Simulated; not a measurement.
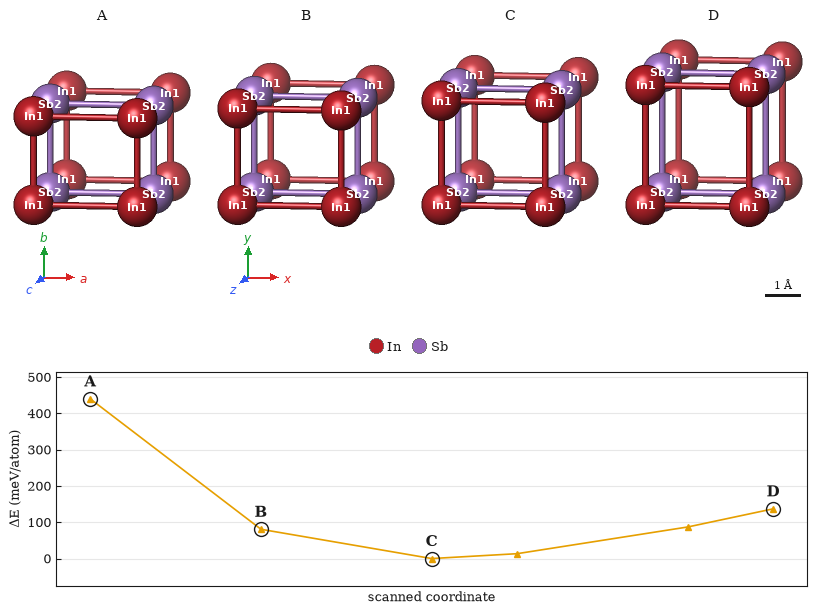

Frames of a one-coordinate scan of a crystal of InSb (P4/mmm). x, y and z are the Cartesian axes of the input. A ball-and-stick model of the cell of the calculation, seen along the c axis, with a slight tilt.

Theory: DFT r2SCAN, scalar-relativistic, plane waves, PAW. (plane-wave cutoff 500 eV; k-point mesh 20 × 20 × 10; occupations gaussian; smearing width 0.15 eV; no spin polarisation). Energies (free energies at the smearing named) are counted from the relaxed crystal.

Which coordinate changes from frame to frame?

Answer. The cell is strained along y alone, with the atoms kept at their fractional coordinates. In the frames the strain is −0.15 (A), −0.075 (B), 0.00 (C), 0.15 (D). Of the computed points the lowest is at the strain 0.00, 0 meV/atom. At the ends of the scan the energy is 440 meV/atom (−0.15) and 137 meV/atom (0.15). The distortion takes the space group from P4/mmm to Pmmm. At the strain −0.15 the cell of the drawing goes b 3.058 → 2.600 Å.

Cost: 6 of the runs behind this (r2SCAN single point; inputs of 2 atoms) needed 26 to 53 s of wall time each (median 42 s), on one thread of Intel Xeon 6975P-C (Granite Rapids). The hosts were shared, so the times are rough. The program was a development build.
